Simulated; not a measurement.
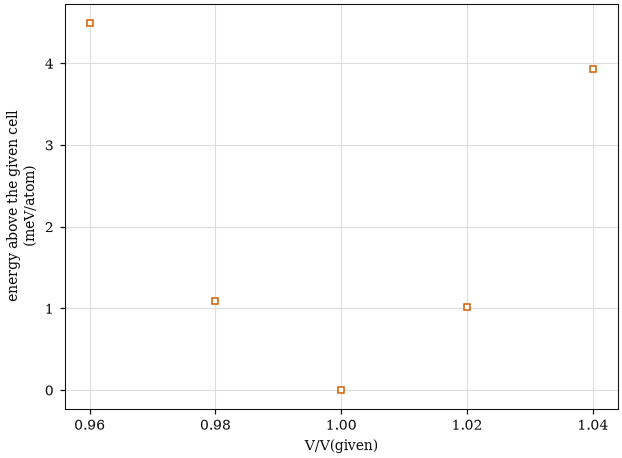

The picture above shows the energy above the given cell against V/V(given).

Method: plane-wave density functional theory, PAW datasets, Gaussian smearing 0.05 eV: equation of state, the given zero-pressure cell scaled in volume with shape and atoms relaxed (as far as symmetry leaves them free). Level: PBE with D4, no spin polarisation. The state reached is without moments.

> For which of these solids was it computed?
A. LaSe, Fm-3m (No. 225), 27.5 Å³/atom
B. LuF₃, P-3m1 (No. 164), 14.2 Å³/atom
C. LaH₃, I4/mmm (No. 139), 10.3 Å³/atom

C, LaH₃: energy above the given cell from 0.00 meV/atom to 4.50 meV/atom. The others give: LaSe, energy above the given cell from 0.00 meV/atom to 11.50 meV/atom; LuF₃, energy above the given cell from 0.00 meV/atom to 6.44 meV/atom.

For LaH₃, limits of the calculation: no spin-orbit coupling, which matters for these elements.

For LaSe, limits of the calculation: no spin-orbit coupling, which matters for these elements.

For LuF₃, limits of the calculation: no spin-orbit coupling, which matters for these elements.

Time and hardware: 15 of the runs behind this (inputs of 2 to 4 atoms) took 0.37 to 6.6 s of wall time each (median 1.8 s), on 4 threads of Arm Neoverse V1 or Intel Xeon Platinum 8488C (Sapphire Rapids). The hosts were shared, so the times are rough. The program was a development build.
